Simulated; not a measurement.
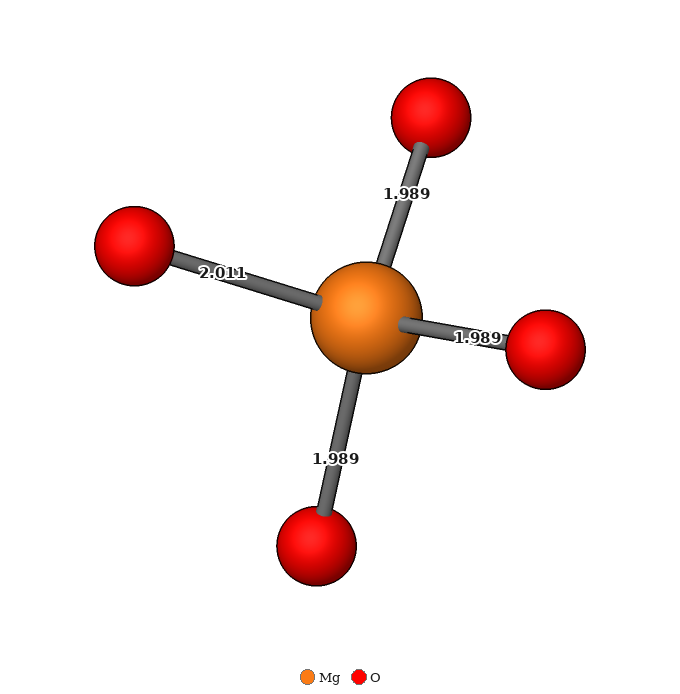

The surroundings of site Mg1 (at 0.333, 0.667, 0.497) in MgZnO2 (P3m1), with bond lengths in Å.

Origin of the cell: the geometry relaxed in a fixed cell with DFT PBE, scalar-relativistic, plane waves, PAW.

```
CELL_PARAMETERS angstrom
3.30570 0.00000 0.00000
-1.65285 2.86282 0.00000
0.00000 0.00000 5.20910
ATOMIC_POSITIONS crystal
Mg 0.33333 0.66667 0.49661
Zn 0.66667 0.33333 0.00362
O 0.33333 0.66667 0.88265
O 0.66667 0.33333 0.38912
```

Bond valence s = exp((R0 − d)/b), R0 fitted to published crystal structures with b = 0.37 Å; R0 in Å: Mg2+–O 1.677.

Calculate the bond-valence sum of Mg1 from the bonds drawn.

Answer. 3 × 0.430 + 1 × 0.405 = 1.70 v.u., against a formal valence of 2: underbonded (bonds long for this ion) by 0.30.

Further R0 (Å): Zn2+–O 1.689.

And over the whole structure?

Answer.
```json
{"site": "Mg1", "x, y, z": "0.333, 0.667, 0.497", "formal valence": "+2", "bond-valence sum": "1.74", "difference": "-0.26"}
{"site": "Zn1", "x, y, z": "0.667, 0.333, 0.004", "formal valence": "+2", "bond-valence sum": "1.73", "difference": "-0.27"}
{"site": "O1", "x, y, z": "0.333, 0.667, 0.883", "formal valence": "−2", "bond-valence sum": "1.71", "difference": "-0.29"}
{"site": "O2", "x, y, z": "0.667, 0.333, 0.389", "formal valence": "−2", "bond-valence sum": "1.76", "difference": "-0.24"}
```

These sums include all anions within 5 Å. The global instability index (root mean square of the differences over all atoms) is 0.27 v.u.: above 0.2, which by the usual rule of thumb marks a strained structure, or a parameter that doesn't suit the bond. Cells relaxed with PBE tend to have slightly long bonds, which would lower such sums; a cell held at other lengths needn't follow.

Time and hardware: the PBE relaxation behind this (4 atoms in its input) took 13 s of wall time on one thread of Arm Neoverse V2. The command was `dft run input.yaml --threads 1 --pin off --max-ram 2560MiB --backend cpu --events-out ev --progress --plain --runs-dir out`. The host was shared, and the program was a development build.
